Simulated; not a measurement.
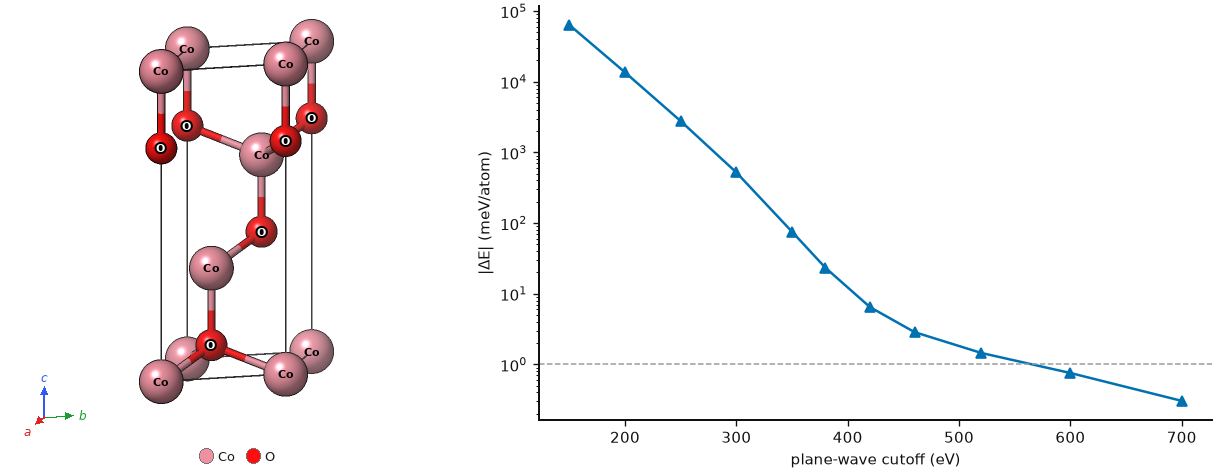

Beside the plot: the structure in its conventional cell.

Convergence test: the plane-wave cutoff (density cutoff scaled with it) is varied and all else is held.
CoO (R3m, 4 atoms in the cell); DFT PBE, scalar-relativistic, plane waves, PAW; 12×12×12 k-mesh, Gaussian smearing of 0.01 eV, collinear spins.
ΔE is the free energy less its value at the largest setting, 850 eV.
Dashed lines or grey bands mark the tolerance: 1 meV/atom.
The atoms sit off their equilibrium sites.
Values: 150 eV, 200 eV, 250 eV, 300 eV, 350 eV, 380 eV, 420 eV, 460 eV, 520 eV, 600 eV, 700 eV and 850 eV.

Question: What is enough for the free energy to 1 meV/atom?

Answer: The free energy is within 1 meV/atom of the largest setting's value from 600 eV on. It is off by 64000 meV/atom at 150 eV, 75 meV/atom at 350 eV and 1.4 meV/atom at 520 eV (always above it). The smaller bases give higher energies, which fall towards the limit as the basis grows.

Run times: 12 timed runs behind this (PBE single point; inputs of 4 atoms) needed 52 s to 6.2 min of wall time each (median 2.5 min), on one thread of Intel Xeon Platinum 8488C (Sapphire Rapids) or Intel Xeon at 2.5 GHz (Skylake/Cascade Lake). The hosts were shared, so the times are rough. The program was a development build.
